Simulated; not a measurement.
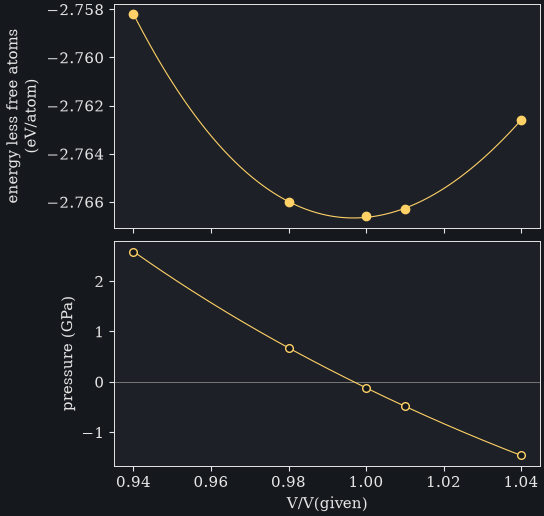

The plot gives the computed energy less free atoms and pressure against V/V(given) for LiIn, space group Fd-3m (No. 227).

Cell as given: a = 4.798 Å, b = 4.798 Å, c = 4.798 Å, α = 60.00°, β = 60.00°, γ = 60.00°; 4 atoms.

How it was computed, with an electronic-structure code: periodic Kohn-Sham DFT of a crystal at fixed atoms, scaled to the stated factor times the given cell; pressure positive in compression, energy less spherical unpolarised free atoms. Level: PBEsol.

```tsv
setting	value
method	all-electron LAPW
relativity	scalar
k mesh	9×9×9
occupations	Fermi–Dirac
smearing width	0.03 eV
basis error target	1 (meV/atom)
nucleus	Gaussian
```

V(given) is 19.53 Å³/atom.

Q: Give the fitted equation-of-state parameters.

A: A third-order Birch–Murnaghan fit gives V0 = 19.47 Å³/atom, B0 = 38.5 GPa and B′ = 4.6.

Q: What does the pressure do across the range?

A: It falls from 2.587 GPa at V/V(given) 0.94 to −1.461 GPa at 1.04, and changes sign near 1.00.

Time and hardware: 5 timed runs behind this (inputs of 4 atoms) needed 30 to 47 s of wall time each (median 31 s), on one thread of Arm Neoverse V1. The hosts were shared, so the times are rough. The program was a development build.
